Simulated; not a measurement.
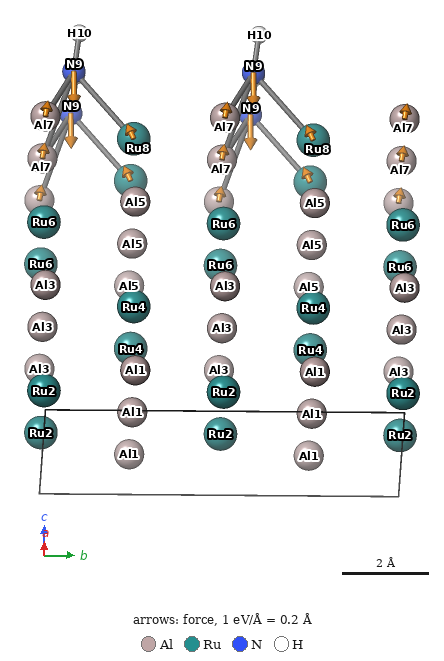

Starting geometry of a slab of composition Al4HRu4N (cut from the Pm-3m phase) with the computed forces as orange arrows. The picture is a ball-and-stick view of the 2 × 2 repeat of the cell, outlined in the plane, without the vacuum, seen from a free direction.

Case: NH put at a hollow Al-Ru-Al site. The slab is the (1 1 0) face of AlRu with NH on it. 4 atoms are held fixed.

Method: DFT PBEsol, scalar-relativistic, plane waves, PAW.

Input
```yaml
crystal:
  lattice:
    - [2.9764078218, 0.0, 0.0]
    - [0.0, 4.2092763087, 0.0]
    - [0.0, 0.0, 26.313914463]
  atoms:
    - { symbol: Al, position: [0.0, 0.5, 0.3230230156] }
    - { symbol: Ru, position: [0.5, 0.0, 0.3230230156] }
    - { symbol: Al, position: [0.0, 0.0, 0.4030049641] }
    - { symbol: Ru, position: [0.5, 0.5, 0.4030049641] }
    - { symbol: Al, position: [0.0, 0.5, 0.482187272] }
    - { symbol: Ru, position: [0.5, 0.0, 0.4820249892] }
    - { symbol: Al, position: [0.0, 0.0, 0.5620325925] }
    - { symbol: Ru, position: [0.5, 0.5, 0.5613306534] }
    - { symbol: "N", position: [0.5, 0.1666666667, 0.6243570332] }
    - { symbol: H, position: [0.4495862694, 0.1980803283, 0.6623597409] }
basis:
  ecutwfc: 420
kpoints:
  mp_grid: { grid: [10, 7, 1] }
hamiltonian:
  xc: pbesol
scf:
  occupations: { method: gaussian, width: 0.1 }
output:
  forces: true
  eigenvalues: true
  write_density: true
  write_potential: true
  elf: true
  volumetric_format: npy
relax:
  adjacent_minimum: "off"
  f_tol: 0.03
  max_steps: 70
  constraints: [{ sites: [0, 1, 2, 3] }]
efield:
  axis: 3
  dipole_correction: true
  ramp_width: 0.04
```

Run as
```bash
dft run input.yaml --threads 2 --pin off --max-ram 5120MiB --backend cpu --events-out ev --progress --plain --runs-dir out
```

What follows when this structure is relaxed?

Answer. It isn't relaxed: the largest force vector, on N9, is 4.51 eV/Å. The final displacements follow the starting forces only in part (cosine between the two patterns 0.43). N9 moves most: 0.59 Å at 45° to the normal (−c side). By element the largest moves are N 0.59 Å, H 0.56 Å, Al 0.31 Å, Ru 0.23 Å. The cell stays as it was. Some distances before and after: Al7–N9 2.323 → 1.883 Å, Ru6–Ru8 2.964 → 2.656 Å, Ru6–Al7 2.578 → 2.676 Å, Al3–Ru6 2.557 → 2.632 Å. Among the angles between lasting bonds that change: Al7–N9–Al7 79.7° → 104.5°, N9–Al7–N9 79.7° → 104.5°, Al7–N9–H10 145.7° → 126.2°. The energy falls by 1.487 eV per cell of the calculation in 7 geometry steps. Largest force component left free by the constraints: 4.5 eV/Å at the start, 0.0089 eV/Å at the end. The run took 93 s on 2 threads of AMD EPYC 9R45 96-Core Processor (Zen 5), on a shared host, peak memory 0.88 GiB.

Limits of the set-up: the periodic images lie only 3.0 Å apart, so the values are limited by the cell's size.
